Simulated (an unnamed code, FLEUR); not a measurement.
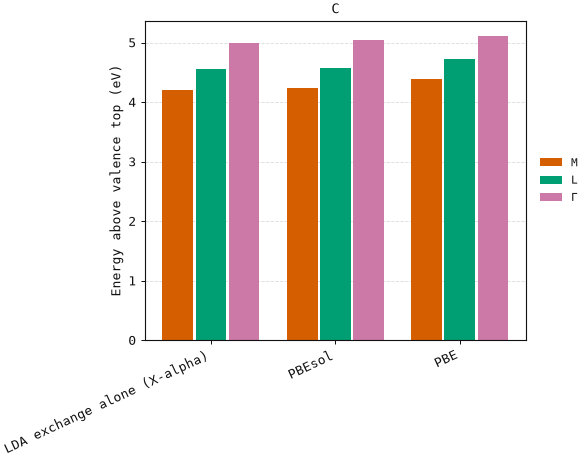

Lowest conduction level at each named k point, counted from the valence-band top at Γ, by several methods on one cell of C, space group P6_3/mmc, 8 atoms in the cell, volume scaled by a factor 1.04; a = 2.555 Å, c = 8.345 Å (hexagonal axes). All runs are without spin-orbit coupling and carry no moments. The cell is at −14 GPa in PBE. The smallest gap lies off these points.

```csv
method,program,M (eV),L (eV),Γ (eV)
LDA exchange alone (X-alpha),FLEUR,4.21,4.56,5.00
PBEsol,unnamed-code LAPW,4.23,4.58,5.05
PBE,unnamed code,4.38,4.73,5.11
```

**One method is left out: r2SCAN. Predict its row. It was run as: r2SCAN with D4 dispersion, unnamed-code PAW, 12×12×4 k mesh, 500 eV cutoff, Fermi-Dirac smearing of 0.05 eV (unnamed code).**

A meta-GGA of this kind opens the gap over the LDA and GGA values shown, the highest of which is 4.38 eV (PBE) at M. r2SCAN gives 4.60 eV at M, 4.97 eV at L and 5.36 eV at Γ, which is +0.22 eV from PBE at M.

**Does r2SCAN shift these levels rigidly from PBE?**

The shifts are +0.22 eV at M, +0.24 eV at L and +0.25 eV at Γ, and at points that aren't plotted +0.30 eV (A), +0.39 eV (K) and +0.30 eV (H): over the named points that both runs hold, a spread of 0.17 eV on a mean of 0.28 eV, so one shift doesn't describe them.

**How do the methods rank at M?**

From low to high: LDA exchange alone (X-alpha) 4.21, PBEsol 4.23, PBE 4.38, r2SCAN 4.60 eV. Too close to rank are LDA exchange alone (X-alpha) against PBEsol (different programs).

Settings. LDA exchange alone (X-alpha): all-electron, 12×12×4 k mesh, Fermi-Dirac smearing of 0.05 eV (FLEUR MaX-R8.1 (later development tree)). PBEsol: all-electron LAPW, 12×12×4 k mesh, Fermi-Dirac smearing of 0.05 eV (unnamed code). PBE: unnamed-code PAW earlier set, 12×12×4 k mesh, 800 eV cutoff, Fermi-Dirac smearing of 0.05 eV (unnamed code).

These are four of the 17 methods that were run on this cell. Runs that lie over 0.07 eV from the median of the programs for their method weren't drawn. The runs come from different programs, which adds differences of its own. LDA, GGA and most meta-GGA functionals understate gaps. This is a hexagonal form of diamond, not graphite. r2SCAN: the PAW data sets were made with another functional. Over all k points computed the smallest gap is 4.17 eV in LDA exchange alone (X-alpha), 4.18 eV in PBEsol, 4.33 eV in PBE and 4.54 eV in r2SCAN, from the valence top at Γ to the conduction bottom at (0, 0.417, 0) in reduced coordinates.

Wall times with 8 atoms in the input: PBEsol single point in the unnamed code, 4.8 s on 4 threads; r2SCAN+D4 single point in the unnamed code, 5.5 s on 2 threads; PBE single point in the unnamed code, 7.6 s on 2 threads. They ran on various Arm Neoverse and Intel Xeon processors. Each time covers all that its run computed. The hosts were shared, so the times are rough. The unnamed code was a development build.
